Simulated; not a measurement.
Sc

Input

```
crystal:
  lattice:
    - [0.0, 2.2138646057, 2.2138646057]
    - [2.2138646057, 0.0, 2.2138646057]
    - [2.2138646057, 2.2138646057, 0.0]
  atoms:
    - { symbol: Sc, position: [0.0, 0.0, 0.0] }
hamiltonian:
  xc: pbe
  pseudopotentials: { kind: paw }
kpoints:
  mp_grid: { grid: [10, 10, 10] }
scf:
  occupations: { method: fermi_dirac, width: 0.05 }
output:
  forces: true
  stress: true
  eigenvalues: true
  write_density: true
  write_potential: true
  elf: true
  volumetric_format: npy
```

Command:

```sh
dft run input.yaml --threads 1 --pin off --max-ram 2560MiB --backend cpu --events-out ev --progress --plain --runs-dir out
```

Below, planes, directions and counts refer to the conventional cell (a = 4.43 Å, b = 4.43 Å, c = 4.43 Å, α = 90.00°, β = 90.00°, γ = 90.00°).

Space group Fm-3m; computed pressure about 8 GPa in this cell.

Theory: Kohn-Sham DFT of a periodic cell, PBE, built-in PAW.

Core electrons are frozen (PAW), and the valence fields are smoothed inside the atomic spheres.

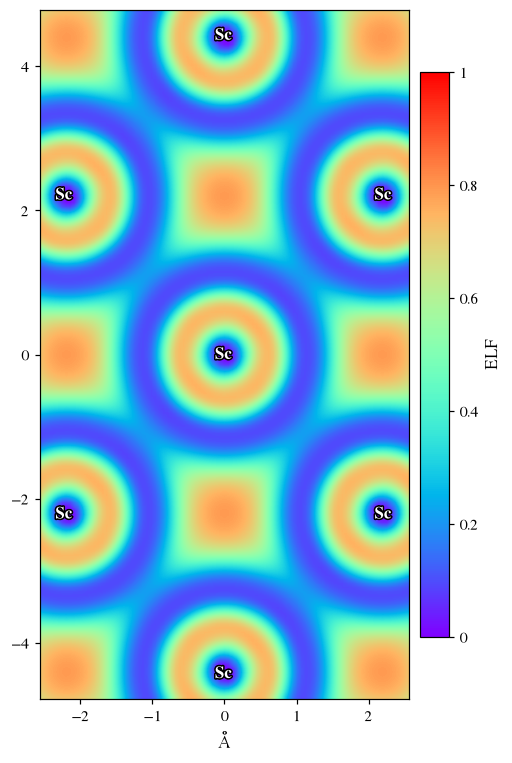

Figure 1. Electron localisation function on the (010) plane of the conventional cell.

### Describe what can be read from this map.

The plane passes through Sc nuclei.
Sc–Sc (3.13 Å): the ELF is about 0.20 at the midpoint: no shared electron pair shows on this line.
The ELF has a maximum of about 0.80 in the space between the atoms, 2.2 Å from six Sc atoms, on no atom or two-centre bond.
The features right at Sc lie inside the PAW spheres, where the map follows smoothed inner orbitals and isn't to be read closely.

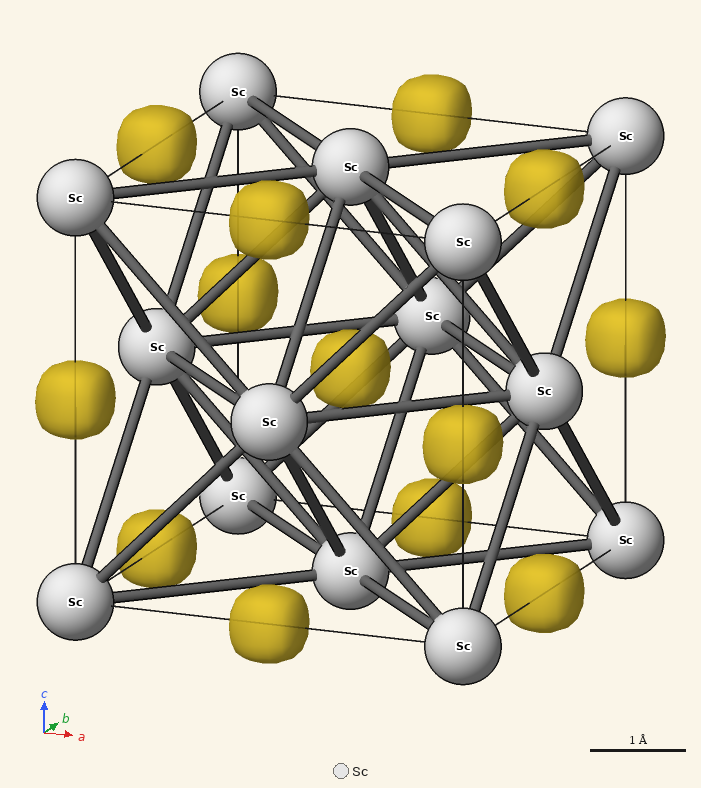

Figure 2. Isosurface of the ELF at 0.7 (yellow), seen slightly off an axis. Only the valence region is drawn (cores and ρ < 0.01 e/Å³ removed). Sticks mark near contacts.

### Identify the bonds, lone pairs and shells in this picture.

The ELF exceeds this value in four pockets between the atoms, centred on no nucleus (multi-centre or interstitial), counted in one cell of 4 atoms. Regions shared between cells count once. There are no localised bonds or lone pairs at this value.

### Does the calculation make it a metal, or give it a gap?

It has no gap at the Fermi level at this level of theory.

Cost: a run of the PBE single point behind this needed 1.1 s on one thread of Intel Xeon at 2.3 GHz, with a peak memory of 0.3 GiB. The host was shared with other jobs. The program was a development build.
